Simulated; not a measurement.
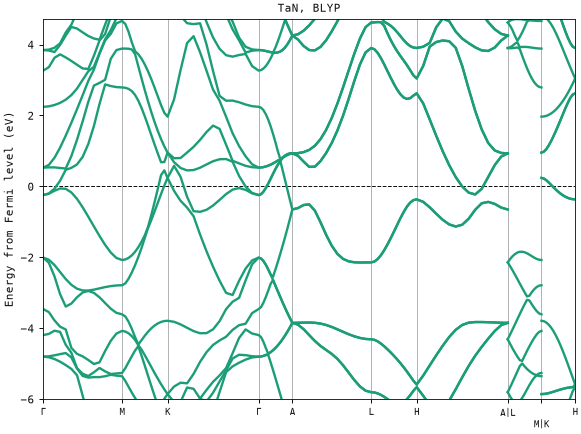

What does this figure show?

Band structure of NiAs-type TaN, space group P6_3/mmc, 4 atoms in the cell (a = 2.922 Å, c = 5.917 Å (hexagonal axes)). BLYP, built-in PAW, no spin polarisation, no spin-orbit coupling, 10×10×5 k mesh, 420 eV cutoff, Fermi-Dirac smearing of 0.05 eV. Energies are counted from the Fermi level.

A metal: 4 bands cross the Fermi level along this path. Bands cross the Fermi level on Γ–M, M–K, K–Γ, Γ–A, H–A and K–H, and not on A–L, L–H and L–M. At Γ the nearest levels lie 0.25 eV below and 0.53 eV above the Fermi level.

Spin-orbit coupling is left out, which matters for Ta. The PAW data sets were made with another functional. The k mesh is thin for a metal, so its Fermi level is uncertain. The cell is at 10 GPa in this functional. The usual form of TaN is the ε phase (P-62m).

A run of the BLYP band structure behind this (4 atoms in its input) took 4 s on one thread of Intel Xeon at 2.3 GHz, with a peak memory of 0.36 GiB. The host was shared with other jobs. The program was a development build.
